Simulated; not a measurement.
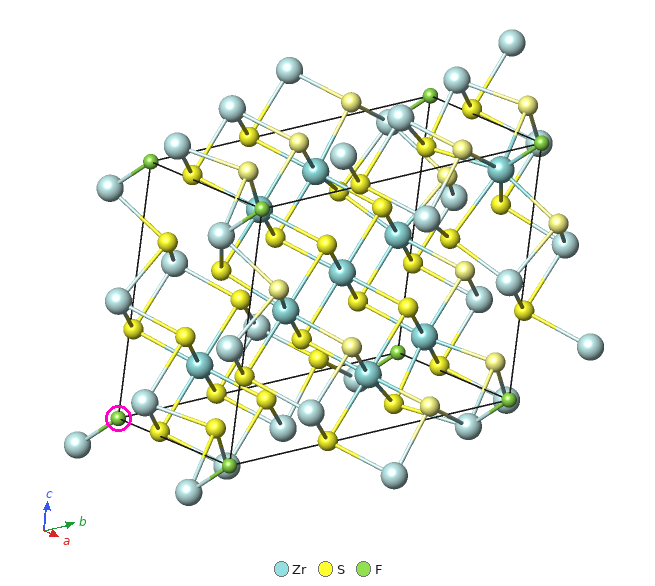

Ball-and-stick drawing of the structure, looking slightly off an axis. The frame is the simulation cell; atoms at its boundary are shown with their periodic copies. Atoms outside the box are added where they are bonded to one inside, in fainter colours.

The composition is Zr$_{9}$S$_{18}$F.

**What are the neighbours of S?**

Each S has three Zr in a trigonal pyramidal arrangement.

**Give the element and the coordination of the marked atom.**

It is the only fluorine atom in the cell, bonded to one Zr.

**In how many dimensions do the bonds extend?**

The bonds build Zr9S18F layers parallel to (111).

The starting point was a structure listed in the Materials Project, repeated into a supercell with a point defect put in. The atoms were relaxed in a fixed cell with the program, DFT PBE, scalar-relativistic, plane waves, PAW.

Cost: the PBE relaxation behind this (28 atoms in its input) took 99 s on 4 threads of AMD EPYC 7R43 (Zen 3), with a peak memory of 2.1 GiB. The host was shared, and the program was a development build.
